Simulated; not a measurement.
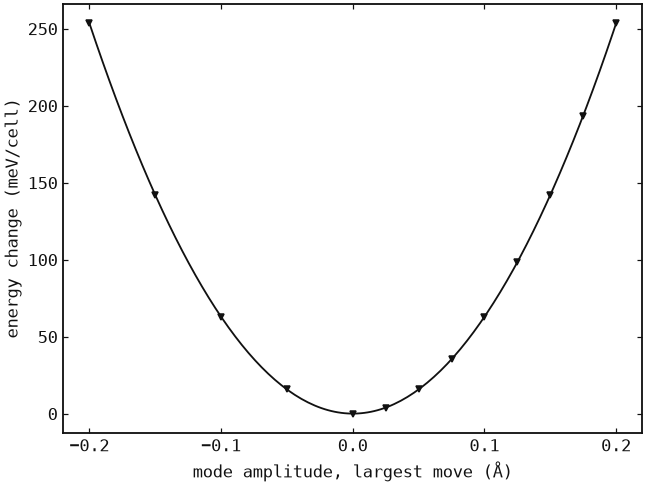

The picture above shows the energy change against mode amplitude for Al₃GaN₄, space group Pm (No. 6).

The given structure:
```yaml
crystal:
  lattice:
    - [5.04341, 0.00000, 0.00011]
    - [0.00000, 3.13007, 0.00000]
    - [-0.00324, 0.00000, 5.41799]
  atoms:
    - { symbol: Al, position: [0.50023, 0.50000, 0.16733] }
    - { symbol: Al, position: [0.00092, 0.50000, 0.83481] }
    - { symbol: Al, position: [0.00109, 0.00000, 0.33169] }
    - { symbol: Ga, position: [0.49942, 0.00000, 0.66620] }
    - { symbol: N, position: [0.11117, 0.00000, 0.66633] }
    - { symbol: N, position: [0.12245, 0.50000, 0.16716] }
    - { symbol: N, position: [0.62512, 0.50000, 0.84019] }
    - { symbol: N, position: [0.62319, 0.00000, 0.32629] }
```

Displacement pattern for amplitude 1 (x, y, z for each atom, in the order of the cell):
```
atom     x      y     z
 Al1  0.00  -0.51  0.00
 Al2  0.00  -0.29  0.00
 Al3  0.00  -1.00  0.00
 Ga4  0.00   0.91  0.00
  N5  0.00  -0.27  0.00
  N6  0.00  -0.95  0.00
  N7  0.00   0.64  0.00
  N8  0.00  -0.48  0.00
```

Calculation: a normal mode of the cell frozen into a crystal at growing amplitude, by plane-wave density functional theory with PAW datasets, free energies less that of the undisturbed cell; scalar-relativistic. Level: PBEsol, no spin polarisation.

| setting | value |
| --- | --- |
| wave cutoff | 420 eV |
| k mesh | 6×8×4 |
| occupations | Gaussian |
| smearing width | 0.05 eV |
| k shift | (0, 0, 0) (mesh steps) |
| start | relaxed |

The points at mode amplitude −0.15, −0.05, 0.1 and 0.2 follow from computed ones by symmetry.

Does the undistorted structure sit at the bottom of the curve?

Yes: the energy rises on both sides of the starting structure, which is therefore a minimum along this path.

What does the calculation give for the harmonic force constant k (E = k x²/2 near the start)?

12.5 eV/Å².

What does the calculation give for the phonon wavenumber?

171 cm⁻¹.

Timing: 9 of the runs behind this (PBEsol single point; inputs of 8 atoms) took 3.2 to 4.5 s of wall time each (median 3.5 s), on 2 threads of AMD EPYC 9R45 (Zen 5). Launch command: `dft run input.yaml --threads 2 --pin off --max-ram 5120MiB --backend cpu --events-out ev --progress --plain --runs-dir out`. The hosts were shared, and the program was a development build.
